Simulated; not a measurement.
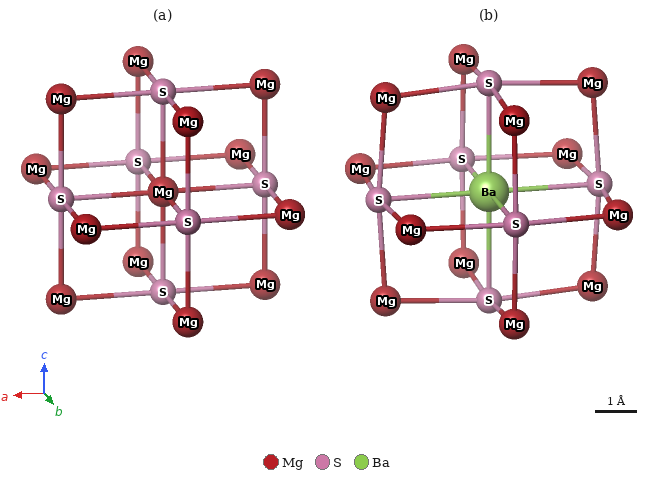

Left: perfect MgS. Right: the same region with one point defect, after relaxing the atoms in a supercell of 32 sites. Style: ball-and-stick. Shown: the atoms within 3.8 Å of one point, from a free direction.

Level of theory: DFT PBE, scalar-relativistic, plane waves, PAW. Settings: plane-wave cutoff 420 eV; k-point mesh 2 × 2 × 2; occupations gaussian; smearing width 0.01 eV; mesh shifted by (0.5, 0.5, 0.5); collinear spin. The cell is small and the k-mesh coarse, so the numbers are rough. A uniform background neutralises the charged cell. The axes drawn are those of the host's conventional cell.

Q: Which defect is it?

A: A magnesium atom is replaced by barium.

The charge state of the cell is +1.

Q: How does the lattice respond?

A: In the host the Mg atom has 6 S at 2.61 Å; the Ba atom ends with 6 S at 2.84 Å. Of the host's atoms, a sulfur atom moves furthest from its site, by 0.22 Å.

Wall times with 32 atoms in the input, where recorded: PBE single point, 6.3 s on 4 threads of Arm Neoverse V1; PBE relaxation, 25 s on 4 threads of Intel Xeon Platinum 8488C (Sapphire Rapids). This isn't a like-for-like benchmark. The machines were shared, so the times are rough. The program was a development build.
